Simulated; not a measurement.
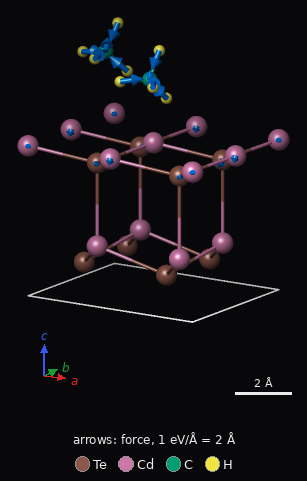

Starting geometry of a slab of composition Cd$_{4}$Te$_{4}$H$_{4}$C (cut from the F-43m phase) with the computed forces as blue arrows. Style: ball-and-stick. Shown: the cell of the calculation, outlined in the plane, without the vacuum (origin shifted), slightly off an axis.

Case: 2 CH4 a cell, inverted, over a hollow Te-Te-Te site. The slab is the (1 1 1) face of CdTe with CH4 on it. 8 atoms are held fixed.

Level of theory: DFT PBE+D3(BJ), scalar-relativistic, plane waves, PAW. Settings: plane-wave cutoff 420 eV; k-point mesh 2 × 2 × 1; occupations gaussian; smearing width 0.05 eV; no spin polarisation; dipole correction; atoms relaxed in a fixed cell; force threshold 0.04 eV/Å; at most 100 steps.

Is this structure relaxed? If not, where do the atoms go?

Answer. It isn't relaxed: the largest force vector, on an H atom, is 0.49 eV/Å. The final displacements have little in common with the starting forces (cosine between the two patterns 0.19). Over 25 accepted moves (26 points after the start) the energy falls by 1.284 eV per cell of the calculation. The largest force component goes from 0.49 to 0.025 eV/Å. 1 step only repeated the SCF at the same geometry. The forces were under the threshold at step 3, but the run went on from there. The atom that moves furthest is a Cd atom (1.76 Å along the normal (−c)). Largest moves by element: Cd 1.76 Å, H 1.17 Å, C 0.57 Å, Te 0.29 Å. The cell doesn't change. Some distances before and after: Cd–Te 2.708 → 2.893 Å, Cd–Te 2.708 → 2.868 Å, Cd–Te 2.708 → 2.834 Å, Cd–Te 2.708 → 2.809 Å. Among the angles between lasting bonds that change: Cd–Te–Cd 100.7° → 61.8°, Cd–Te–Cd 100.7° → 64.8°, Cd–Te–Cd 100.7° → 68.4°. Cost: 7.7 min on 4 threads of Intel(R) Xeon(R) Platinum 8488C (Sapphire Rapids) (shared host), peak memory 5.4 GiB.
